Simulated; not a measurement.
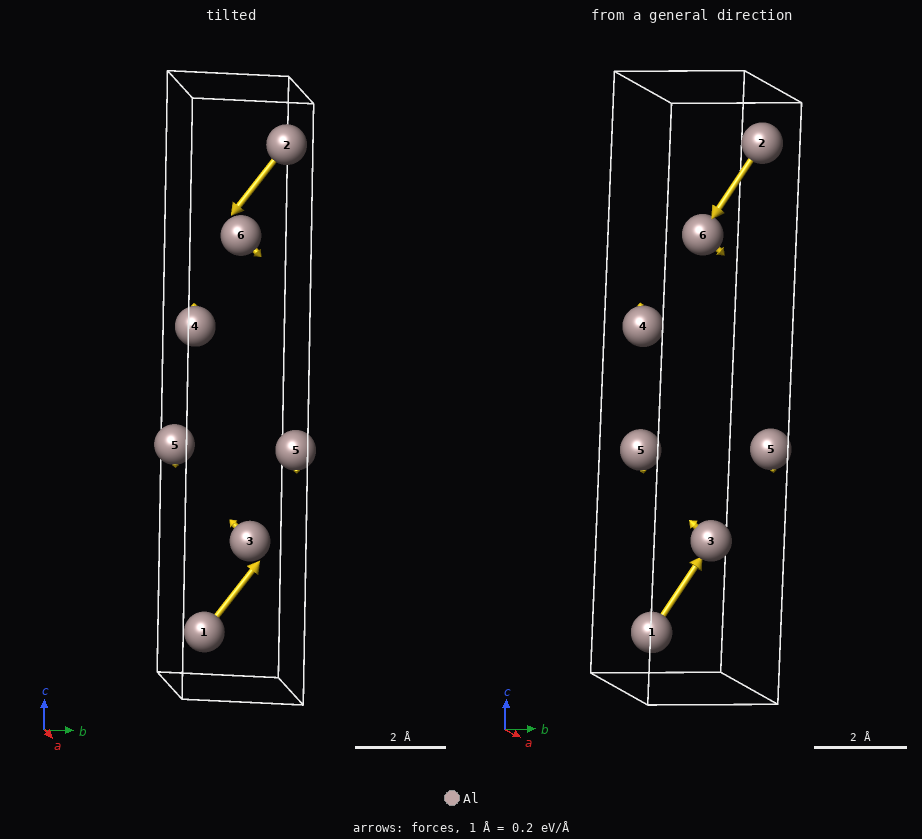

The structure above is drawn in spheres-only style and viewed slightly off an axis and from a general direction. The wireframe shows the cell (the run's own, in a reduced setting). The arrows are the computed forces on the atoms.

System: Al. Setup: DFT PBE, scalar-relativistic, plane waves, PAW; plane waves up to 420 eV, k-points about 0.13 Å⁻¹ apart, Gaussian smearing of 0.15 eV, no spin polarisation.

Are the atoms in equilibrium?

Answer. No. The atoms still feel forces of up to about 0.32 eV/Å, far above a usual threshold of 0.01 to 0.03 eV/Å.

Which atom has the biggest force on it?

Answer. Al1 and Al2, about 0.32 eV/Å.

The structure comes from a structure as deposited in the Crystallography Open Database. The cell was then strained or its atoms displaced on purpose. The program was used for an electronic-structure calculation on it.

Cost: the PBE single point behind this (6 atoms in its input) needed 28 s of wall time on 2 threads of AMD EPYC 7R43 (Zen 3), with a peak memory of 1.1 GiB. The host was shared, and the program was a development build.
